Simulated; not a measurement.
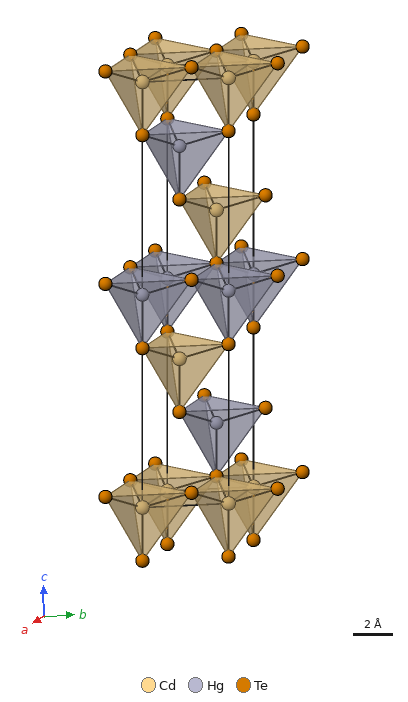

**Figure 1.** The structure as given in the input (polyhedral view of the cell 3 times as large as that of the calculation, set on its symmetry axes, seen slightly off an axis; polyhedra are completed across the faces of the cell). An atom can appear more than once, as a periodic image.

# Run report: CdHgTe₂, single-point calculation

- system: CdHgTe₂ (4 atoms in the cell)
- method: DFT, PBE, plane waves, PAW, spin-orbit coupling

The structure derives from a Materials Project entry.

## Input file
```yaml
crystal:
  lattice:
    - [2.323630790026, 1.341548862152, 7.583353488394]
    - [-2.323630790026, 1.341548862152, 7.583353488394]
    - [0.0, -2.683097724204, 7.583353488412]
  atoms:
    - { symbol: Cd, position: [0.99982653, 0.99982653, 0.99982653] }
    - { symbol: Hg, position: [0.50000908, 0.50000908, 0.50000908] }
    - { symbol: Te, position: [0.12481884, 0.12481884, 0.12481884] }
    - { symbol: Te, position: [0.62534555, 0.62534555, 0.62534555] }
basis:
  ecutwfc: 420
  ecutrho_ratio: 9
kpoints:
  mp_grid: { grid: [6, 6, 6] }
hamiltonian:
  xc: pbe
scf:
  occupations: { method: gaussian, width: 0.05 }
  initial_density: { chi_scale: 0.1 }
output:
  forces: true
  stress: true
magnetization:
  noncollinear: true
  spin_orbit: true
```

Run on 8 threads of Arm Neoverse V2, 24 GiB of memory available, shared host.

Launch command:
```bash
dft run input.yaml --threads 8 --pin off --max-ram 15360MiB --backend cpu --events-out ev --progress --plain --runs-dir out
```

## Output
```
basis.fft_grid_basis auto: the FFT boxes are laid along the combinations [[1, 0, -1], [0, 1, -1], [0, 0, 1]] of the cell's own vectors, 4.647, 4.647 and 8.044 Å long. The dense box has 48×48×81 points. Along the cell's own vectors, as sized, it would have 81×81×81, 2.85 times as many. Of the 6 symmetry operations that the crystal satisfies within crystal.symmetry.tolerance (time reversal apart; of a slab, those that keep its plane) the dense box along the cell's own vectors carries 6, and the one as laid loses 4 of those. basis.fft_grid_basis: typed keeps the cell's own vectors: state it where this run's energies or levels are differenced outside the engine with another run's, or held beside a run that keeps those vectors.
Engine: dft, aarch64-unknown-linux-gnu
Pseudopotentials: kind: paw_fr
Pseudopotential: Cd, paw_fr, valence charge 20, recommended cutoff 420 eV (normal), Cd.paw#standard-fr
Pseudopotential: Hg, paw_fr, valence charge 20, recommended cutoff 420 eV (normal), Hg.paw#standard-fr
Pseudopotential: Te, paw_fr, valence charge 16, recommended cutoff 420 eV (normal), Te.paw#standard-fr
Functional definition: PBE
  parameter kappa = 0.804
  parameter beta = 0.06672455060314922
  exchange = pbe_x(kappa = kappa, mu = beta*pi^2/3)
  correlation = pbe_c(beta = beta)
non-collinear run that drives no moment, with spin-orbit: no starting moment large enough to seed its density (crystal.atoms[].spin), no starting occupations that ask for one, no magnetisation constraint and no magnetic field, so the semilocal B_xc is pinned to zero
Crystal: 4 atoms, lattice volume = 141.836 Å³
Basis set: ecut = 420 eV, 2791 PW (Γ), FFT grids on a1−a3, a2−a3, a3, exchange–correlation on 96×96×162 points (8 copies of the dense FFT grid, shifted against one another)
Bands: 88, of which v1, the nominal top of the filled ones, is band 72 counted from 1 (71 counted from 0)
Symmetry: 6 space group operations + 6 with time reversal
Magnetic group: BNS 160.66 (UNI 1296), of the structure as read, at distance tolerance 5.2e-5 Å
k-points: 32 of 216 (time reversal used)
Projection manifold: j_resolved (fully-relativistic pseudo-atomic orbitals)
Non-local potential: Cd, projectors of the file, l = 0: 3, l = 1: 4, l = 2: 4, l = 3: 2
Non-local potential: Hg, projectors of the file, l = 0: 3, l = 1: 4, l = 2: 4, l = 3: 2
Non-local potential: Te, projectors of the file, l = 0: 2, l = 1: 4, l = 2: 4, l = 3: 4
PAW form: soft (Blöchl's): semilocal exchange-correlation on the pseudo side does not see the compensation charge
PAW one-centre angular grid: Cd, 590 points (default); XC on 64 Gauss nodes
PAW one-centre angular grid: Hg, 590 points (default); XC on 64 Gauss nodes
PAW one-centre angular grid: Te, 590 points (default); XC on 64 Gauss nodes
Initial density: superposition of atomic densities (chi_scale 0.1, normalization cell, long waves kept (reshape's long-wave potential 0.15 eV rms))
Initial wavefunctions: pseudopotential atomic-orbital guess
Functional: x = pbe(κ = 0.804, μ = 0.2195149727645171), c = pbe(β = 0.06672455060314922)
SCF iter   1: F=—  HF=-36078.541967 eV  |F-HF|=—  |Δ(HF+E_count)|=         —  Δρ=3.04e-2  dr2=2.67e0  dr2_m=0.00e0 (ungated)  ethr=3.10e-3  |M|=0.00e0 ∫|m|=0.00e0 μB  |m|>n=0.0e0 m-floor=0.0e0 τ_xc=0.0e0  β_m=0.30  ⟨swp⟩=8.6  Hψ=14442  notcnv=0  defer=63
preconditioner: auto → none  [metal: Δε(μ)=0.032 eV  Ē_g=10.742 eV  σ=0.050 eV  W_gap=0.35  n_scr=28 (ndim 8)  ℏωp=18.7 eV  f_vac=0.178  D(μ)=0.27/eV (n_scr^D=0)  sad-step TF]
SCF iter   2: F=—  HF=-36078.248931 eV  |F-HF|=—  |Δ(HF+E_count)|=   2.93e-1  Δρ=2.04e-2  dr2=1.62e0  dr2_m=0.00e0 (ungated)  ethr=3.10e-3  |M|=0.00e0 ∫|m|=0.00e0 μB  |m|>n=0.0e0 m-floor=0.0e0 τ_xc=0.0e0  β_m=0.62  ⟨swp⟩=1.0  Hψ=3264  notcnv=0  defer=101
SCF iter   3: F=—  HF=-36077.969827 eV  |F-HF|=—  |Δ(HF+E_count)|=   2.79e-1  Δρ=8.19e-3  dr2=5.60e-1  dr2_m=0.00e0 (ungated)  ethr=2.25e-3  |M|=0.00e0 ∫|m|=0.00e0 μB  |m|>n=0.0e0 m-floor=0.0e0 τ_xc=0.0e0  β_m=0.50  ⟨swp⟩=3.9  Hψ=5231  notcnv=0  defer=276
SCF iter   4: F=—  HF=-36077.833220 eV  |F-HF|=—  |Δ(HF+E_count)|=   1.37e-1  Δρ=2.62e-3  dr2=1.31e-2  dr2_m=0.00e0 (ungated)  ethr=7.78e-4  |M|=0.00e0 ∫|m|=0.00e0 μB  |m|>n=0.0e0 m-floor=0.0e0 τ_xc=0.0e0  β_m=0.53  ⟨swp⟩=3.0  Hψ=3696  notcnv=0  defer=332
SCF iter   5: F=—  HF=-36077.833313 eV  |F-HF|=—  |Δ(HF+E_count)|=   9.27e-5  Δρ=1.03e-3  dr2=2.76e-3  dr2_m=0.00e0 (ungated)  ethr=1.82e-5  |M|=0.00e0 ∫|m|=0.00e0 μB  |m|>n=0.0e0 m-floor=0.0e0 τ_xc=0.0e0  β_m=0.52  ⟨swp⟩=2.1  Hψ=4574  notcnv=0  defer=332
SCF iter   6: F=—  HF=-36077.833531 eV  |F-HF|=—  |Δ(HF+E_count)|=   2.18e-4  Δρ=4.48e-4  dr2=6.97e-4  dr2_m=0.00e0 (ungated)  ethr=3.83e-6  |M|=0.00e0 ∫|m|=0.00e0 μB  |m|>n=0.0e0 m-floor=0.0e0 τ_xc=0.0e0  β_m=0.46  ⟨swp⟩=2.0  Hψ=3612  notcnv=0  defer=332
SCF iter   7: F=—  HF=-36077.833450 eV  |F-HF|=—  |Δ(HF+E_count)|=   8.16e-5  Δρ=1.47e-4  dr2=1.54e-5  dr2_m=0.00e0 (ungated)  ethr=9.68e-7  |M|=0.00e0 ∫|m|=0.00e0 μB  |m|>n=0.0e0 m-floor=0.0e0 τ_xc=0.0e0  β_m=0.53  ⟨swp⟩=2.1  Hψ=3229  notcnv=0  defer=332
SCF iter   8: F=—  HF=-36077.833580 eV  |F-HF|=—  |Δ(HF+E_count)|=   1.30e-4  Δρ=4.84e-5  dr2=2.28e-6  dr2_m=0.00e0 (ungated)  ethr=2.14e-8  |M|=0.00e0 ∫|m|=0.00e0 μB  |m|>n=0.0e0 m-floor=0.0e0 τ_xc=0.0e0  β_m=0.54  ⟨swp⟩=2.0  Hψ=4456  notcnv=0  defer=332
SCF iter   9: F=—  HF=-36077.833581 eV  |F-HF|=—  |Δ(HF+E_count)|=   1.41e-6  Δρ=1.20e-5  dr2=1.85e-7  dr2_m=0.00e0 (ungated)  ethr=3.17e-9  |M|=0.00e0 ∫|m|=0.00e0 μB  |m|>n=0.0e0 m-floor=0.0e0 τ_xc=0.0e0  β_m=0.54  ⟨swp⟩=2.0  Hψ=4611  notcnv=0  defer=332
SCF iter  10: F=-36077.833581 eV  HF=-36077.833581 eV  |F-HF|=1.37e-8  |Δ(HF+E_count)|=   9.94e-8  Δρ=3.98e-6  dr2=2.63e-8  dr2_m=0.00e0 (ungated)  ethr=1.39e-10  |M|=0.00e0 ∫|m|=0.00e0 μB  |m|>n=0.0e0 m-floor=0.0e0 τ_xc=0.0e0  ⟨swp⟩=4.1  Hψ=8711  notcnv=0
SCF 1 converged in 10 iterations: F = -36077.833581 eV  dr2 = 2.63e-8
  greatest PAW one-centre occupation: 1.000 electrons in one spin orbital (limit 2), on the Hg atom at site 1 (counted from 0), in its partial waves of l = 0
```

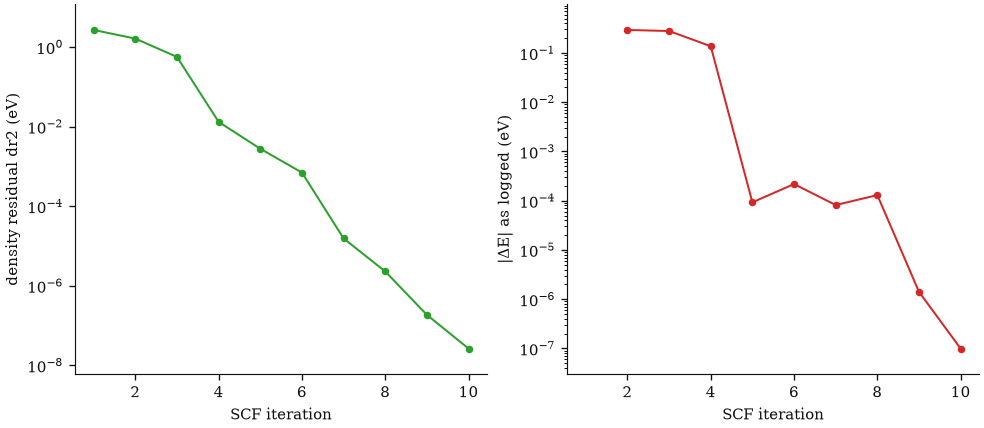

**Figure 2.** Convergence of the self-consistent field: density residual dr2 and size of the energy change against the SCF iteration. The residual falls at every step.

```
SCF converged after 10 iterations
Magnetization: |M| = 0.0000 μB,  M = (+0.0000, +0.0000, +0.0000) μB
Absolute magnetization: 0.0000 μB (∫|m|)
  site 0: m = (+0.0000, +0.0000, +0.0000) μB, |m| = 0.0000 μB  (R = 1.17 Å)
  site 1: m = (+0.0000, +0.0000, +0.0000) μB, |m| = 0.0000 μB  (R = 1.17 Å)
  site 2: m = (+0.0000, +0.0000, +0.0000) μB, |m| = 0.0000 μB  (R = 1.17 Å)
  site 3: m = (+0.0000, +0.0000, +0.0000) μB, |m| = 0.0000 μB  (R = 1.17 Å)
Free energy (F): -36077.833581 eV
Harris-Foulkes:  -36077.833581 eV  (|F-HF|=1.37e-8)
Internal energy: -36077.833263 eV  (E = F + TS)
E sigma→0 (E₀):  -36077.833422 eV
Entropy (-TS):   -0.000319 eV (-0.080 meV/atom)
Fermi energy:    7.712003 eV
--- Per-component energies (eV) ---
  E_band       = -1605.559330
  E_kinetic    = 1469.527023
  E_local      = -10410.809190  (includes V_loc(G=0)·N_el)
  E_nonlocal   = -530.886517
  E_hartree    = 5146.225327
  E_xc         = -645.819732
  E_vxc        = -692.142481  (∫ρ·V_xc dr)
  E_paw        = -23389.922891  (= ΣΔE_a)
  E_vpaw       = -1733.702217  (= ΣTr[D̂ρ^β])
  E_aug_tail   = 0.000015  (compensation charges beyond the density's cutoff)
  E_ewald      = -7716.147297
  E_smearing   = -0.000319  (= −TS)
  E_closure    = 0.000000  (closes the sum)
  Σ components = -36077.833581   (vs F -36077.833581, Δ=0.00e0)
--- Forces (eV/Å), atoms counted from 1 ---
  atom   1  Cd     0.00000000    -0.00000000    -0.00923888
  atom   2  Hg     0.00000000     0.00000000     0.00425776
  atom   3  Te     0.00000000     0.00000000     0.02852631
  atom   4  Te     0.00000000    -0.00000000    -0.02350400
  max |Σ_I F_I| component: 4.12e-5 eV/Å
--- Stress (GPa, compression-positive) ---
        0.969383       0.000000       0.000000
        0.000000       0.969383      -0.000000
        0.000000      -0.000000       0.886096
  P = ⅓ Tr σ = 0.9416 GPa (9.416 kbar)
```

## Key numbers

| quantity | value |
| --- | --- |
| outcome | converged |
| space group (tolerance 0.01 Å) | R3m (160) |
| electrons treated | 72 |
| free energy | −36077.8336 eV |
| Fermi energy | 7.712 eV |
| net moment of the cell | 0.00 μB |
| integrated absolute moment | 0.00 μB |
| pressure | 0.94 GPa |
| largest force (length of the vector) | 0.029 eV/Å |
| wall time | 13 s (CPU time 100 s) |
| peak memory | 2.3 GiB |

## Notes

Settings chosen away from the usual ones: basis.ecutrho_ratio = 9, scf.initial_density.chi_scale = 0.1.
